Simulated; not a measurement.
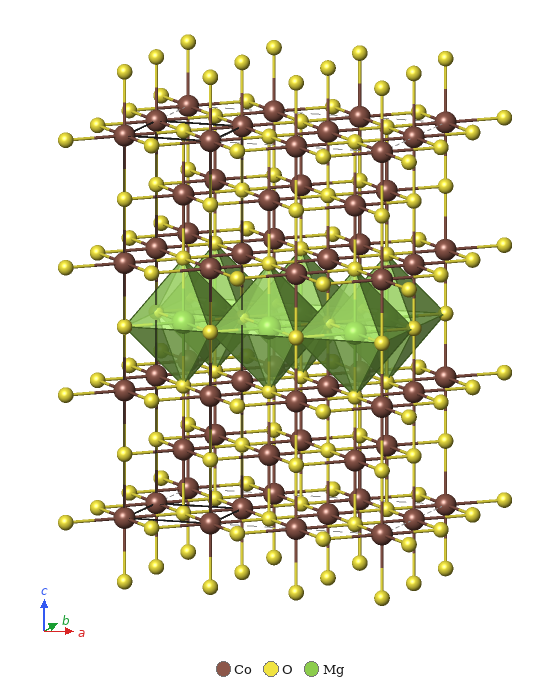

This polyhedral model is shown slightly off an axis. The solid frame is a single conventional unit cell within a 3×2×1 block. Some atoms of the next cells are drawn as well.

Cell dimensions are a = 2.95 Å, b = 2.95 Å, c = 12.52 Å, α = 90.00°, β = 90.00°, γ = 90.00°.

The composition is MgCo₅O₆.

> Name the space group.

P4/mmm (No. 123).

> Give the coordination environment of Mg.

Each Mg has six O in an octahedral arrangement at about 2.1 Å.

> What are the neighbours of Co?

Each Co has six O in an octahedral arrangement at about 2.1 Å.

> Describe the connectivity.

The bonds build a three-dimensional framework.

> How highly coordinated are the atoms?

Counting contacts within bonding distance, the coordination numbers are O 6.

> Which coordination polyhedra are shown, and how do they join?

The polyhedra are MgO6 octahedra; they share corners and edges.

Origin of the cell: a structure based on an entry of the Crystallography Open Database. Earlier steps of the study may have refined or changed the cell and positions. It was set up as input for a calculation with the program.

The PBEsol cell relaxation behind this (12 atoms in its input) was stopped at its time limit after 16 min of wall time on 2 threads of Intel Xeon Platinum 8259CL (Skylake/Cascade Lake), with a peak memory of 1.4 GiB. The host was shared with other jobs. The program was a development build.
